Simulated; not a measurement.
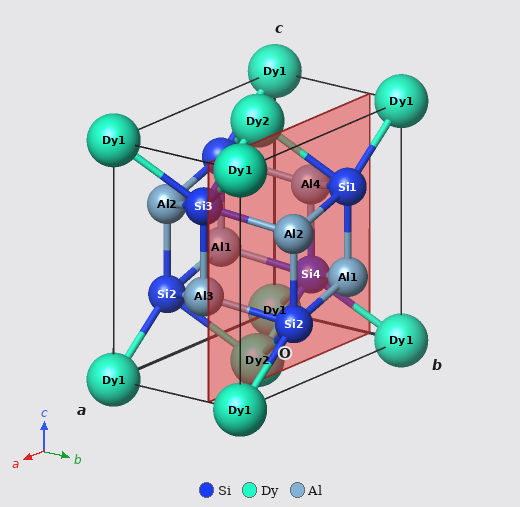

The shaded plane is a symmetry element of the crystal. Crystal: DyAl2Si2, coordinates from a relaxation with the program, DFT, PAW plane waves, r2scan. Symmetry computed with spglib at a tolerance of 0.002 Å; standard conventional cell.

a = 7.190 Å, b = 4.202 Å, c = 6.724 Å, α = 90.00°, β = 90.04°, γ = 90.00°.

```
atom       x       y       z
 Si1  0.3333  0.0000  0.7388
 Si2  0.6667  0.0000  0.2612
 Dy1  0.0000  0.0000  0.0000
 Al1  0.3315  0.0000  0.3618
 Al2  0.6685  0.0000  0.6382
 Si3  0.8333  0.5000  0.7388
 Si4  0.1667  0.5000  0.2612
 Dy2  0.5000  0.5000  0.0000
 Al3  0.8315  0.5000  0.3618
 Al4  0.1685  0.5000  0.6382
```

> Is it a mirror or a glide plane, and what is the operation?

It is a glide plane with glide vector (1/2, 0, 0), parallel to (0 1 0), through (1/2, 3/4, 1/2): x, y, z → x+1/2, −y+3/2, z.

> Onto which atom does it carry each atom (up to whole multiples of a, b and c)?

Si1 → Si3, Si2 → Si4, Dy1 → Dy2, Al1 → Al3, Al2 → Al4, Si3 → Si1, Si4 → Si2, Dy2 → Dy1, Al3 → Al1, Al4 → Al2.

> What is the crystal's space group?

C2/m (No. 12).

The run behind this (10 atoms in its input) took 14 min of wall time on 2 threads of Arm Neoverse N1, with a peak memory of 1.1 GiB. Command: `dft run input.yaml --threads 2 --pin off --max-ram 4096MiB --backend cpu --events-out ev --progress --plain --runs-dir out`. The host was shared, so the time is rough. The program was a development build.
